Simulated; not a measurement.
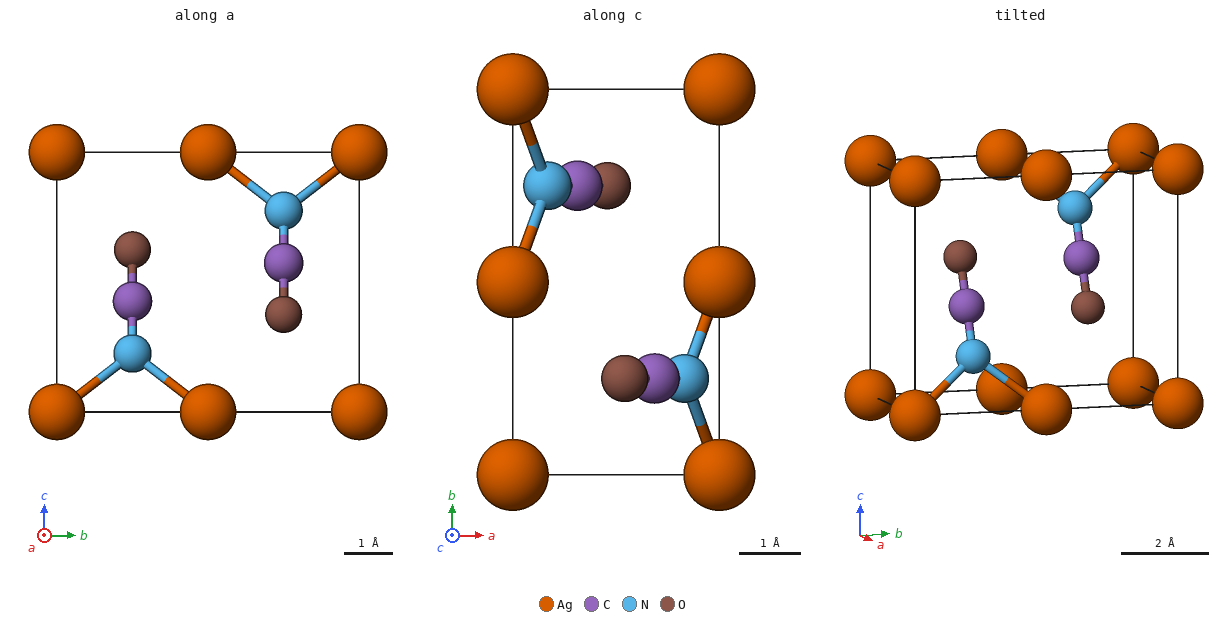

Ball-and-stick representation of a periodic structure, projected along the a axis, along the c axis and slightly off an axis. The lines enclose the conventional unit cell; boundary atoms appear with their images.

Edges and angles: a = 3.42 Å, b = 6.37 Å, c = 5.47 Å, α = 90.00°, β = 90.00°, γ = 90.00°.

Bond cut-offs: Ag–N up to 2.64 Å, C–N up to 1.71 Å, C–O up to 1.65 Å (cut-off distances).

> What is the formula unit?

AgCNO. The cell holds 2 Ag, 2 C, 2 N, 2 O, counting shared atoms by their share.

> What is N bonded to?

Each N has two Ag and one C (about 2.1 Å to Ag, 1.2 Å to C).

> Describe the connectivity.

The bonds build AgCNO chains along [010].

Origin of the cell: a structure as deposited in the Crystallography Open Database. The atoms were relaxed in a fixed cell with DFT, PBE, plane-wave PAW, scalar-relativistic.

Time and hardware: the run behind this (8 atoms in its input) took 9.5 s on 4 threads (processor not recorded). Command: `dft run input.yaml --threads 4 --pin off --max-ram 8192MiB --backend cpu --events-out ev --progress --plain --runs-dir out`. The program was a development build.
